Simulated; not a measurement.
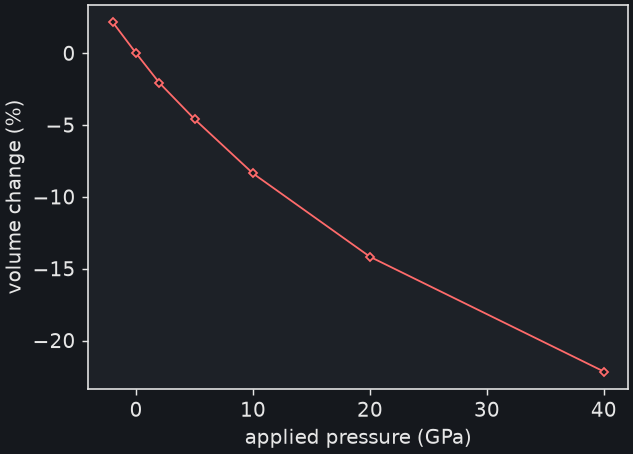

The figure shows the volume change against applied pressure for ScCu, space group Pm-3m (No. 221).

Structure:
```
CELL_PARAMETERS angstrom
3.23700 0.00000 0.00000
0.00000 3.23700 0.00000
0.00000 0.00000 3.23700
ATOMIC_POSITIONS crystal
Sc 0.50000 0.50000 0.50000
Cu 0.00000 0.00000 0.00000
```

Calculation: volume, enthalpy and cell of a crystal along a series of hydrostatic pressures at zero temperature, keeping its symmetry; changes are against the given cell; the k mesh follows the cell and the gap; plane waves with PAW datasets, Γ-centred k mesh; energies extrapolated to zero smearing. Level: r2SCAN, no spin polarisation.

- wave cutoff: 500 eV
- occupations: Gaussian
- k mesh at zero pressure: 14×14×14
- smearing width at zero pressure: 0.1 eV

From this curve and the settings, what does the calculation give for the change of a and enthalpy change at the same points?

The change of a falls from 0.71 % at applied pressure −2 GPa to −8.01 % at 40 GPa. The enthalpy change rises from −0.21 eV/atom at applied pressure −2 GPa to 3.68 eV/atom at 40 GPa.

```json
{"applied pressure (GPa)": "-2", "change of a (%)": "0.71", "enthalpy change (eV/atom)": "-0.21"}
{"applied pressure (GPa)": "0", "change of a (%)": "0.00", "enthalpy change (eV/atom)": "0.00"}
{"applied pressure (GPa)": "2", "change of a (%)": "-0.69", "enthalpy change (eV/atom)": "0.21"}
{"applied pressure (GPa)": "5", "change of a (%)": "-1.56", "enthalpy change (eV/atom)": "0.52"}
{"applied pressure (GPa)": "10", "change of a (%)": "-2.87", "enthalpy change (eV/atom)": "1.01"}
{"applied pressure (GPa)": "20", "change of a (%)": "-4.96", "enthalpy change (eV/atom)": "1.95"}
{"applied pressure (GPa)": "40", "change of a (%)": "-8.01", "enthalpy change (eV/atom)": "3.68"}
```

Run times: 7 timed runs behind this (inputs of 2 atoms) took 27 to 41 s of wall time each (median 34 s), on one thread of Arm Neoverse V2. For example: r2SCAN cell relaxation, 41 s. Launch command: `dft run input.yaml --threads 1 --pin off --max-ram 2560MiB --backend cpu --events-out ev --progress --plain --runs-dir out`. The hosts were shared with other jobs. The program was a development build.
